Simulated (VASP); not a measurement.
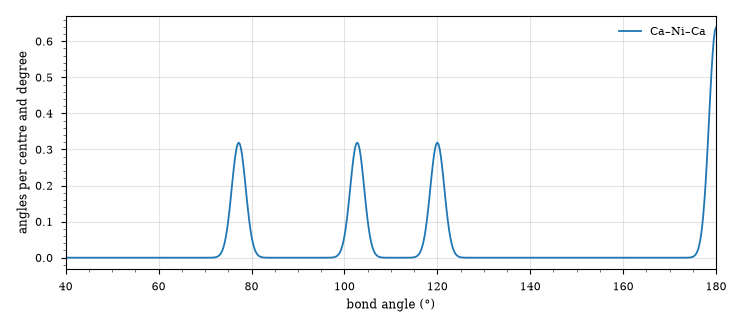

Bond-angle distributions computed from the structure of CaNi5; each angle is a Gaussian of σ = 1.5°. Bonds counted: Ca–Ni up to 3.22 Å. Structure used: a cell listed in the Materials Project, as set up for an electronic-structure calculation.

Where do the angles cluster?

Answer. Ca–Ni–Ca: 77° (1.2 per centre); 103° (1.2 per centre); 120° (1.2 per centre); 180° (1.2 per centre)

The structure has space group P6/mmm (No. 191); other forms of this composition would give other results.

The PBE single point behind this (6 atoms in its input) needed 3 min on one MPI rank of Intel Xeon Platinum 8488C (Sapphire Rapids). Command: `mpirun -np 1 vasp_std > vasp.out`. The host was shared with other jobs.
